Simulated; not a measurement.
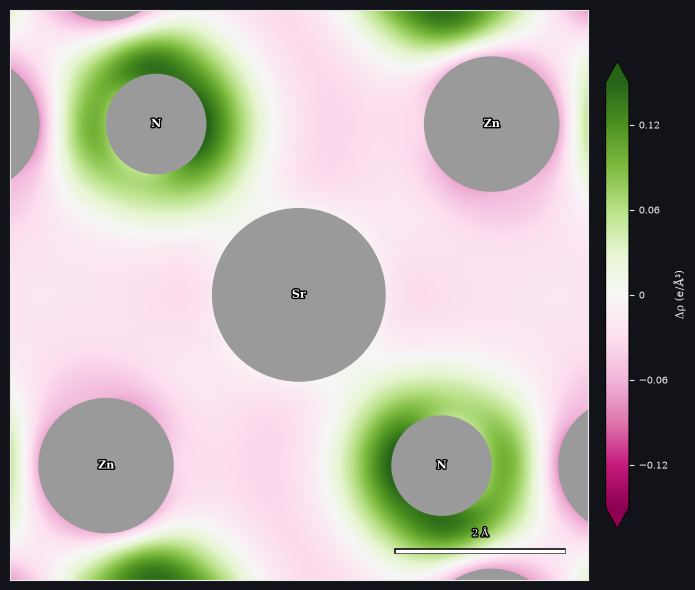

SrZn2N2. Bonding charge density, ρ(crystal) − Σ ρ(neutral atoms): a map on the (110) plane of the conventional cell, with grey discs over the atomic cores. Cores are masked to 1.0 Å (Sr), 0.8 Å (Zn) and 0.6 Å (N).

Space group P-3m1. The cell comes from a database of computed structures, not from a measurement.

Level of theory: DFT PBE, scalar-relativistic, plane waves, PAW.

In a PAW calculation such maps are meaningful between the atoms, not at the nuclei.

What does the deformation density say about the bonding?

N–Zn (2.15 Å): Δρ is +0.05 e/Å³ at the midpoint.
Zn–Zn (2.62 Å): Δρ is −0.018 e/Å³ at the midpoint.
N–Sr (2.69 Å): Δρ is +0.017 e/Å³ at the midpoint, so little or no bond charge builds up halfway.
Sr–Zn (3.11 Å): Δρ is −0.02 e/Å³ at the midpoint.
Over the whole cell, outside the masked cores, the largest gain lies at the edge of the masked core of N, and the largest loss lies at the edge of the masked core of Zn.
The rearranged charge, half the integral of |Δρ|, is about 0.23 e an atom.
Bader charges: Sr +1.39, Zn +0.84 and N −1.54 e.

Does the calculation give a gap?

It is gapped, with a Kohn–Sham gap of 0.44 eV on the k-point mesh.

The run took 13 s on 2 threads of AMD EPYC 9R45 96-Core Processor (Zen 5) (shared host), peak memory 0.45 GiB.
